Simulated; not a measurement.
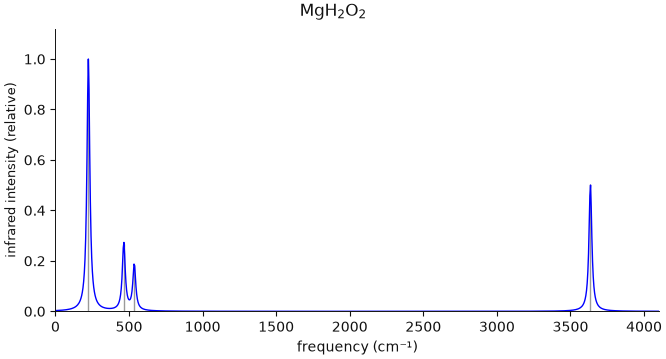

The figure shows the infrared spectrum of the zone-centre phonons for MgH₂O₂, space group P-3m1 (No. 164). Lines are broadened by Lorentzians of 23 cm⁻¹ full width; the spectrum is scaled to its strongest line. These are zero-field (TO) frequencies; inactive modes don't show.

The given structure:
```
CELL_PARAMETERS angstrom
2.97866 0.00000 0.00000
-1.48933 2.57960 0.00000
0.00000 0.00000 4.17250
ATOMIC_POSITIONS crystal
Mg 0.00000 0.00000 0.00000
H 0.33333 0.66667 0.48024
H 0.66667 0.33333 0.51976
O 0.33333 0.66667 0.24622
O 0.66667 0.33333 0.75378
```

How it was computed, with an electronic-structure code: infrared-active and silent optical phonons at the zone centre of an insulator with atoms at rest in the given cell, intensity summed over the level, zero macroscopic field, imaginary frequencies are negative, field response on a mesh refined by the program; PAW. Level: LDA, no spin polarisation.

- wave cutoff: 420 eV
- k mesh: 9×9×6
- occupations: fixed
- pressure: 15 GPa

This calculation gives: strongest infrared line 223.8 cm⁻¹ and highest clear line 3635.4 cm⁻¹.

Now the cell is expanded by 10.9 % in volume, to 7.11 Å³/atom, with shape and atoms relaxed (pressure 3 GPa against 15). What happens?

The strongest infrared line rises from 223.8 to 326.5 cm⁻¹ (+46 %) and the highest clear line hardly changes (3635.4 and 3633.0 cm⁻¹). The shift of the strongest infrared line amounts to a Grüneisen parameter of −3.66.

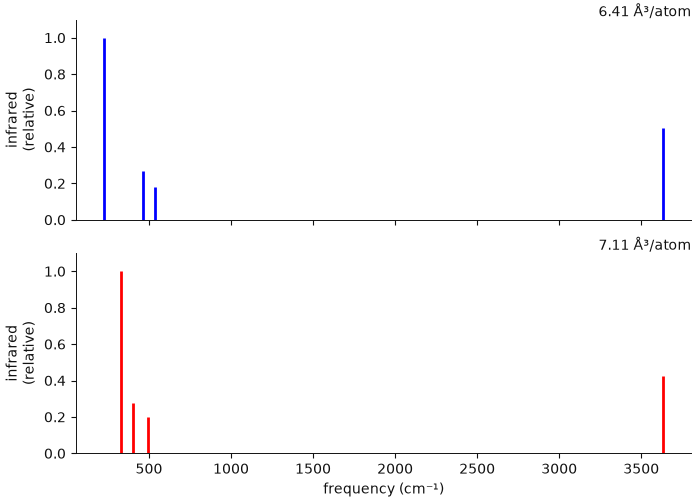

The two results together.

For both, limits of the calculation: odd k mesh can miss points on the zone edge.

Run times: of two timed runs behind this (LDA phonon), the shorter needed 1.7 min of wall time and the longer 2.1 min, on one thread of Arm Neoverse N1. Launch command: `dft run input.yaml --threads 1 --pin off --max-ram 1228MiB --backend cpu --events-out ev --progress --plain --runs-dir out`. The hosts were shared, and the program was a development build.
